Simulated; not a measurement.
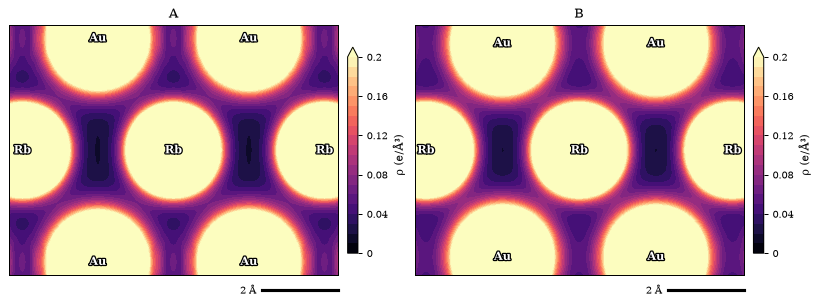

RbAu. The valence charge density (pseudo) of two cells that differ in size and shape, on the (11̄0) plane of each (indices in the axes of the calculation cell), at one length scale and on one colour scale; one has 31.9 and the other 34.4 Å³ an atom.

Space group P4/mmm.

Theory: DFT LDA, scalar-relativistic, plane waves, PAW.

In a PAW calculation such maps are meaningful between the atoms, not at the nuclei.

**Which is the denser cell? Describe the effect of the change.**

Panel B is the smaller cell, by 7 % in volume. From the larger cell to the smaller, the shortest Rb–Au contact goes from 3.55 to 3.46 Å, and the density at its midpoint from 0.07 to 0.09 e/Å³; the pressure goes from −2.3 to −1.4 GPa.

Cost: of two timed runs behind this (LDA single point; inputs of 2 atoms), the shorter took 2.7 s of wall time and the longer 2.9 s, on one thread of Intel Xeon 6975P-C (Granite Rapids). The hosts were shared with other jobs. The program was a development build.
